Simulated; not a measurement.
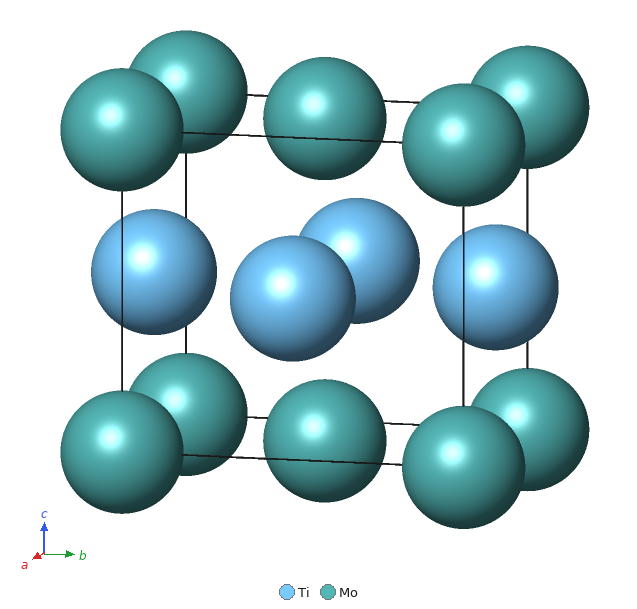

Spheres-only model, viewed slightly off an axis. Thin lines show the conventional unit cell, with boundary atoms drawn in all their periodic places.

TiMo, space group Cmmm (No. 65), a = 3.179 Å, b = 4.667 Å, c = 4.303 Å, α = 90.00°, β = 90.00°, γ = 90.00°. The initial geometry was a structure listed in the Materials Project. Earlier steps of the study may have refined or changed the cell and positions. It was run through an electronic-structure code as a DFT input.

This one geometry was computed with an electronic-structure code (DFT, plane waves, PAW) at three levels of theory: LDA, PBE and r2SCAN.

Question: Which level gives the highest pressure at this volume, and what does that say about its equilibrium volume?

Answer: Highest: PBE (0.0 GPa), which points to the largest equilibrium volume. Lowest, with the smallest volume: LDA (-11.2 GPa). Levels within 0.5 GPa of each other can't be told apart.

Question: How does the band gap change with the level of theory?

Answer: All levels give a metal.

Question: Collect the results in a table.

Answer:
| level | cutoff (eV) | k-mesh of the run's cell | gap (eV) | pressure (GPa) |
| --- | --- | --- | --- | --- |
| LDA | 420 | 20×20×14 | metal | -11.2 |
| PBE | 420 | 20×20×14 | metal | 0.0 |
| r2SCAN | 500 | 20×20×14 | metal | -1.7 |

Gaps are taken on the k-mesh or band path of each run.

Wall time of the runs with 2 atoms in the input: LDA single point, 64 s; PBE single point, 94 s; r2SCAN single point, 1.8 min. They ran on one thread of Intel Xeon at 2.7 GHz. Launch command: `dft run input.yaml --threads 1 --pin off --max-ram 2560MiB --backend cpu --events-out ev --progress --plain --runs-dir out`. Each time covers all that its run computed. The hosts were shared with other jobs. The program was a development build.
